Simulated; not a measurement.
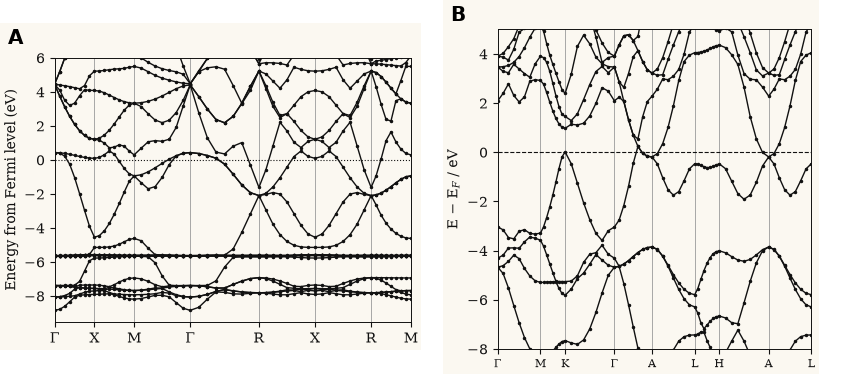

Two computed band structures (energies from the Fermi level, put mid-gap where there is a gap).

Question: Match each plot to its system.
1. TaN, space group P-6m2 (No. 187), 2 atoms in the cell; PBE, the program
2. LuHg, space group Pm-3m, 2 atoms in the cell; PBE, the program

Answer: A is 2 (LuHg: metal, path Γ–X–M–Γ–R–X–R–M); B is 1 (TaN: metal, path Γ–M–K–Γ–A–L–H–A–L).

Cost: of two timed runs behind this (inputs of 2 atoms), the shorter took 38 s of wall time and the longer 53 s, on one thread of Arm Neoverse V2 (where recorded). Some hosts were shared with other jobs. The program was a development build.
